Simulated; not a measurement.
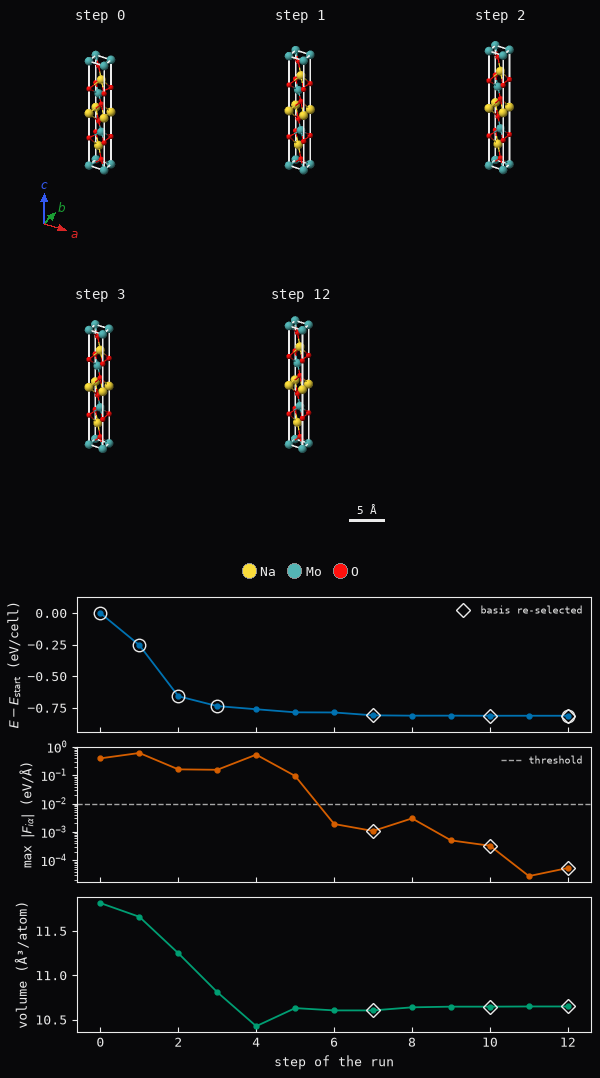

Frames of a relaxation of a crystal of NaMoO2 (set up in R-3m), marked on the history of the run. A ball-and-stick model of the conventional cell (3 times the calculation's cell), seen slightly off an axis. Lengths and directions refer to the drawn axes.

Case: no spin polarisation.

Theory: DFT PBE+U, scalar-relativistic, plane waves, PAW. Settings: plane-wave cutoff 420 eV; k-point mesh 12 × 12 × 12; occupations gaussian; smearing width 0.02 eV; U Mo 4.38 eV; no spin polarisation; cell and atoms relaxed; force threshold 0.01 eV/Å; at most 60 steps.

Describe the path.

Answer. After 9 accepted moves (12 points after the start) the energy has fallen by 0.812 eV per cell of the calculation. The largest force component goes from 0.4 to under 0.0001 eV/Å. The pressure goes from −1.97 to 0.00 GPa. The SCF was repeated 3 times at an unchanged geometry on a basis and grid sized afresh for the cell, which shifted the energy by 22.8 meV per cell of the calculation at most. The largest moves relative to the cell, 0.14 Å, are those of O atoms. Mo and Na stay in place. The volume changes by −9.9 %, with a = b 3.234 → 2.880 Å (−10.9 %), c 15.658 → 17.788 Å (+13.6 %). Among the contacts that change: Mo–Mo 3.234 → 2.880 Å, Na–Na 3.234 → 2.880 Å, Na–O 2.421 → 2.315 Å, Mo–O 2.151 → 2.144 Å. Bond angles that change, for instance: Mo–O–Mo 97.5° → 84.4°, O–Mo–O 82.5° → 95.6°, O–Mo–O 97.5° → 84.4°. The space group stays R-3m (No. 166). The run may lie on a higher electronic state than the lowest, so the end point isn't shown to be the ground-state structure. Energy changes below include the shifts from bases selected anew. From step 0 to 1: O atoms move most (0.04 Å), volume −1.3 %, energy −0.253 eV per cell of the calculation. From step 1 to 2: O atoms move most (0.05 Å), volume −3.5 %, energy −0.404 eV per cell of the calculation. From step 2 to 3: O atoms move most (0.04 Å), volume −3.9 %, energy −78.0 meV per cell of the calculation. From step 3 to 12: volume −1.5 %, energy −76.4 meV per cell of the calculation.

```json
{"step": "0", "E − E(0), meV/atom": "0.00", "largest force component, eV/Å": "0.3952", "pressure, GPa": "-1.97", "volume, Å³/atom": "11.815", "note": ""}
{"step": "1", "E − E(0), meV/atom": "-63.22", "largest force component, eV/Å": "0.6106", "pressure, GPa": "-3.90", "volume, Å³/atom": "11.660", "note": ""}
{"step": "2", "E − E(0), meV/atom": "-164.26", "largest force component, eV/Å": "0.1616", "pressure, GPa": "-2.87", "volume, Å³/atom": "11.250", "note": ""}
{"step": "3", "E − E(0), meV/atom": "-183.77", "largest force component, eV/Å": "0.1562", "pressure, GPa": "-1.81", "volume, Å³/atom": "10.811", "note": ""}
{"step": "4", "E − E(0), meV/atom": "-190.02", "largest force component, eV/Å": "0.5333", "pressure, GPa": "0.59", "volume, Å³/atom": "10.427", "note": ""}
{"step": "5", "E − E(0), meV/atom": "-196.11", "largest force component, eV/Å": "0.0944", "pressure, GPa": "-0.03", "volume, Å³/atom": "10.631", "note": ""}
{"step": "6", "E − E(0), meV/atom": "-196.37", "largest force component, eV/Å": "0.0019", "pressure, GPa": "-0.02", "volume, Å³/atom": "10.605", "note": ""}
{"step": "7", "E − E(0), meV/atom": "-202.07", "largest force component, eV/Å": "0.0011", "pressure, GPa": "0.54", "volume, Å³/atom": "10.605", "note": "same geometry, new basis"}
{"step": "8", "E − E(0), meV/atom": "-202.72", "largest force component, eV/Å": "0.0030", "pressure, GPa": "0.12", "volume, Å³/atom": "10.640", "note": ""}
{"step": "9", "E − E(0), meV/atom": "-202.70", "largest force component, eV/Å": "0.0005", "pressure, GPa": "0.00", "volume, Å³/atom": "10.647", "note": ""}
{"step": "10", "E − E(0), meV/atom": "-202.88", "largest force component, eV/Å": "0.0003", "pressure, GPa": "0.03", "volume, Å³/atom": "10.647", "note": "same geometry, new basis"}
{"step": "11", "E − E(0), meV/atom": "-202.87", "largest force component, eV/Å": "0.0000", "pressure, GPa": "0.00", "volume, Å³/atom": "10.650", "note": ""}
{"step": "12", "E − E(0), meV/atom": "-202.88", "largest force component, eV/Å": "0.0001", "pressure, GPa": "0.00", "volume, Å³/atom": "10.650", "note": "same geometry, new basis"}
```

Run time: the PBE+U cell relaxation behind this (4 atoms in its input) took 4.5 min on one thread of Arm Neoverse V2, with a peak memory of 0.78 GiB. The command was `dft run input.yaml --threads 1 --pin off --max-ram 2560MiB --backend cpu --events-out ev --progress --plain --runs-dir out`. The host was shared, and the program was a development build.
